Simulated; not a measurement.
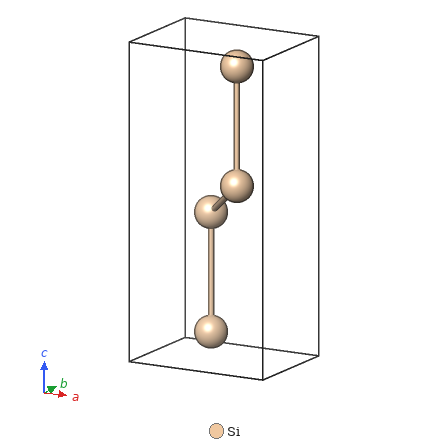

System: substitution (removed Si, added V) in Si. The picture shows the cell.

Structure:
```yaml
crystal:
  lattice:
    - [3.85130, 0.00000, 0.00000]
    - [-1.92560, 3.33530, 0.00000]
    - [0.00000, 0.00000, 6.36500]
  atoms:
    - { symbol: Si, position: [0.33333, 0.66667, 0.06290] }
    - { symbol: Si, position: [0.66667, 0.33333, 0.56290] }
    - { symbol: Si, position: [0.33333, 0.66667, 0.43710] }
    - { symbol: Si, position: [0.66667, 0.33333, 0.93710] }
```

Method: charge states of a point defect in a periodic supercell, each relaxed, energies over the elements' standard states with the Fermi level at the host's valence band top, point-charge and potential alignment terms added, no band filling term, levels over that top; plane waves with PAW datasets; energies extrapolated to zero smearing. Level: PBE, allowed.

| setting | value |
| --- | --- |
| host atoms in supercell | 36 |
| wave cutoff | 420 eV |
| k mesh | 2×2×2 |
| occupations | Gaussian |
| smearing width | 0.02 eV |
| k shift | (0.5, 0.5, 0.5) (mesh steps) |
| start displacement | 0.05 Å |
| defect kind | substitution |
| removed element | Si |
| added element | V |
| defect place | (0.3333, 0.6667, 0.0629) (fraction of the host cell vector) |
| host gap | 0.451 eV |
| static dielectric xx yy zz | (12.62, 12.62, 13.71) |

Predict the formation energy of each charge state against the Fermi level.

The stable charge changes at 0.03 eV (0/−1) above the valence band top. Of the charges run, the lowest is 0 at the valence band top, −1 at mid-gap and −1 at the conduction band bottom, 0.45 eV higher. With the Fermi level at mid-gap the formation energy is 2.6 eV against the elements' standard states.

```
charge  formation energy with the Fermi level at the valence band top (eV)
    +1                                                                3.24
     0                                                                2.77
    -1                                                                2.80
```

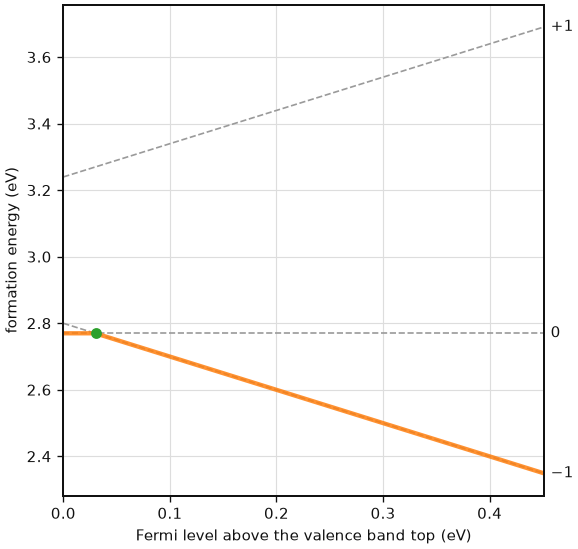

The thick line follows the lowest charge state; the axis spans the host's computed gap.

Caveats: a crossing between the sampled k points may be missed; charged cell in a neutralising background; coarse k mesh; random start near the defect, other minima possible; small supercell; starting moments lost.

Wall time of the runs with 36 atoms in the input: PBE single point, 6.1 s on 4 threads of AMD EPYC 7R43 (Zen 3); PBE relaxation (3 runs), 1.9 to 2.9 min each on 4 threads of Arm Neoverse V2. Launch command: `dft run input.yaml --threads 4 --pin off --max-ram 10240MiB --backend cpu --events-out ev --progress --plain --runs-dir out`. This isn't a like-for-like benchmark. The machines were shared, so the times are rough. The program was a development build.
